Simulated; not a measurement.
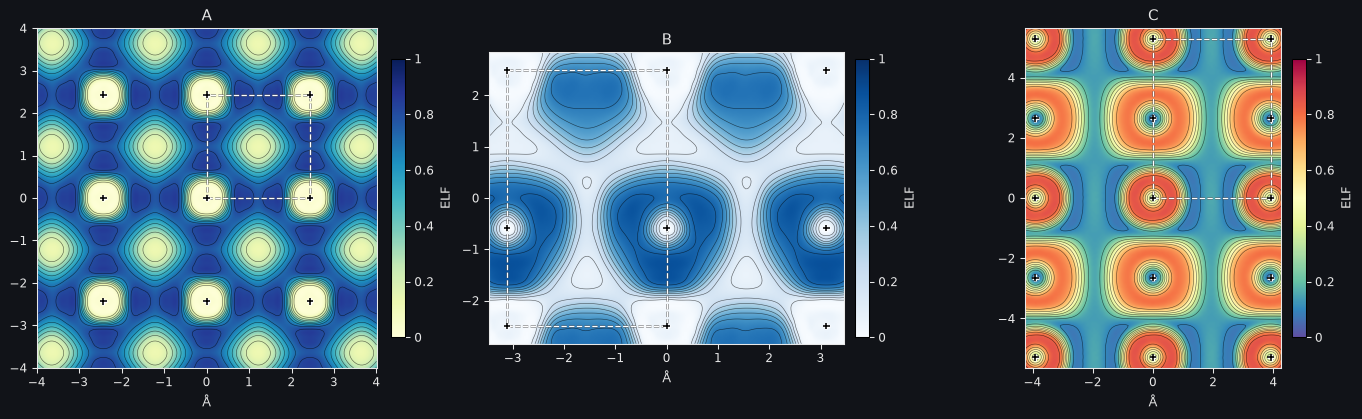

The ELF of 3 systems, each on a plane through atoms (crosses mark nuclei in the plane).

Method: DFT PBEsol, scalar-relativistic, plane waves, PAW.

System 1: P, the (001) plane of the conventional cell. Space group P4/mmm; a cell that goes back to a database of computed crystals (as listed there, or changed since), not necessarily the ambient phase; not relaxed (largest force 0.3 eV/Å); computed pressure about −3 GPa in this cell.

```cif
data_structure
_symmetry_space_group_name_H-M 'P 1'
_symmetry_Int_Tables_number 1
_cell_length_a 2.4347
_cell_length_b 2.4346
_cell_length_c 9.8359
_cell_angle_alpha 90.000
_cell_angle_beta 89.995
_cell_angle_gamma 90.000
_cell_volume 58.30
loop_
_atom_site_label
_atom_site_type_symbol
_atom_site_fract_x
_atom_site_fract_y
_atom_site_fract_z
_atom_site_occupancy
P1 P 0.00000 0.00000 0.36547 1
P2 P 0.00000 0.00000 0.87818 1
P3 P 0.99999 0.00000 0.63453 1
P4 P 0.00000 0.00000 0.12182 1
```

System 2: AlN, the (010) plane of the conventional cell. Space group P6₃mc.

```yaml
crystal:
  lattice:
    - [3.11369, 0.00000, 0.00000]
    - [-1.55685, 2.69654, 0.00000]
    - [0.00000, 0.00000, 4.98342]
  atoms:
    - { symbol: Al, position: [0.33333, 0.66667, 0.00151] }
    - { symbol: Al, position: [0.66667, 0.33333, 0.50151] }
    - { symbol: N, position: [0.33333, 0.66667, 0.38349] }
    - { symbol: N, position: [0.66667, 0.33333, 0.88349] }
```

System 3: YSe, the (100) plane of the conventional cell. Space group I4/mmm; changed on purpose from its base cell (strain -0.040 along x and y, -0.080 along z, atoms carried along); computed pressure about 16 GPa in this cell; computed without spin polarisation.

```yaml
crystal:
  lattice:
    - [2.76000, -2.76000, 0.00000]
    - [2.76000, 2.76000, 0.00000]
    - [0.00000, 0.00000, 5.29000]
  atoms:
    - { symbol: Y, position: [0.00000, 0.00000, 0.00000] }
    - { symbol: Y, position: [0.50000, 0.50000, 0.50000] }
    - { symbol: Se, position: [0.50000, 0.50000, 0.00000] }
    - { symbol: Se, position: [0.00000, 0.00000, 0.50000] }
```

Match each panel to its system.

Panel A is system 1, P: the plane holds P. Panel B is system 2, AlN: the plane holds Al and N. Al–N (1.90 Å): the ELF peaks at about 0.90 in the valence shell of N, 0.7 Å from its nucleus, and is about 0.85 at the midpoint. Panel C is system 3, YSe: the plane holds Y and Se. Y–Se (2.65 Å): the ELF is about 0.25 at the midpoint (no localised pair shows between them).

Run times: 3 timed runs behind this (PBEsol single point; inputs of 2 to 4 atoms) needed 5 to 41 s of wall time each, on 1 to 2 threads of various AMD EPYC and Intel Xeon processors. Launch command of the longest: `dft run input.yaml --threads 2 --pin off --max-ram 5120MiB --backend cpu --events-out ev --progress --plain --runs-dir out`. The hosts were shared, so the times are rough. The program was a development build.
